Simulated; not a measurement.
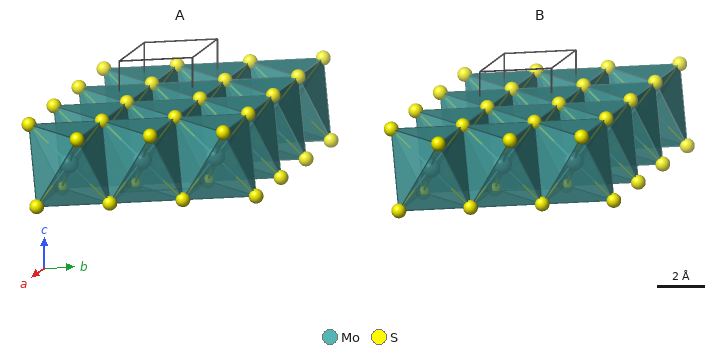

Two geometries of solid MoS2 (set up in P-3m1): one is the relaxed structure, the other was perturbed away from it. The picture is a polyhedral view of the cell of the calculation, repeated 3 × 2 × 1 with one cell outlined, seen slightly off an axis.

Method: DFT PBE+D3(BJ), scalar-relativistic, plane waves, PAW. Set-up: plane-wave cutoff 420 eV; k-point mesh 18 × 18 × 8; occupations gaussian; smearing width 0.1 eV; no spin polarisation.

Question: Which one is perturbed?

Answer: Structure B is the perturbed one. The volume is changed by −12.0 %. The cell's shape and the atoms are relaxed at that volume. It costs 53.9 meV per atom. The pressure goes from 0.0 to 10.3 GPa. It is metallic before and after. Cell: a = b 3.175 → 3.112 Å (−2.0 %), c 5.807 → 5.319 Å (−8.4 %). Volume −12.0 %. The largest moves relative to the cell, 0.13 Å, are those of S atoms. Mo stays in place. Near-neighbour distances before and after: Mo–S 2.415 → 2.385 Å. The space group stays P-3m1 (No. 164).

Wall times with 3 atoms in the input: PBE+D3(BJ) fixed-volume relaxation, 32 s on one thread of Intel Xeon Platinum 8488C (Sapphire Rapids); PBE+D3(BJ) cell relaxation, 54 s on one thread of Intel Xeon 6975P-C (Granite Rapids). Each time covers all that its run computed. The hosts were shared, so the times are rough. The program was a development build.
